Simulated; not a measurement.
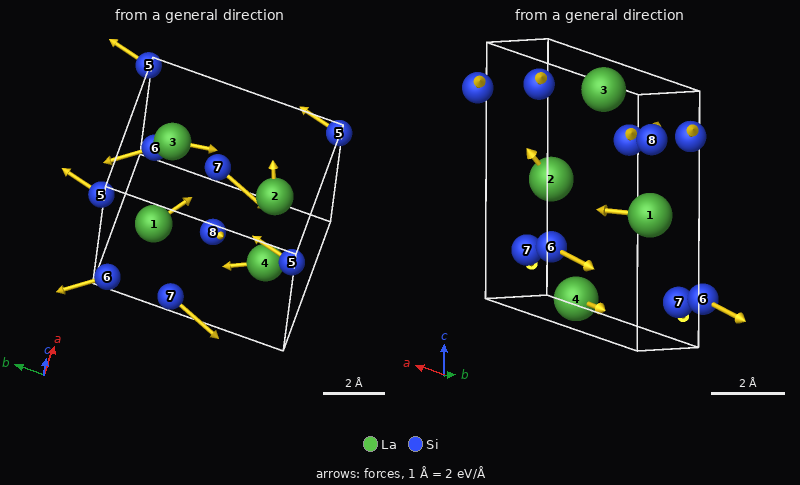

The crystal in a spheres-only representation, seen from two general directions. Lines trace the edges of the cell (the run's own, in a reduced setting). The arrows are the computed forces on the atoms.

System: LaSi. The numbers come from DFT PBE, scalar-relativistic, plane waves, PAW, using a 420 eV plane-wave basis, k-points about 0.23 Å⁻¹ apart, Gaussian smearing of 0.05 eV, no spin polarisation.

Has this structure been optimised to equilibrium?

No. The atoms still feel forces of up to about 3.5 eV/Å, far above a usual threshold of 0.01 to 0.03 eV/Å.

Where is the maximum force, and how large is it?

Si7, about 3.5 eV/Å.

Provenance: a structure listed in the Materials Project. The cell was then strained or its atoms displaced on purpose. It was the input of a calculation with the program.

The PBE single point behind this (8 atoms in its input) took 30 s on 4 threads of Arm Neoverse V1, with a peak memory of 1.1 GiB. The host was shared, and the program was a development build.
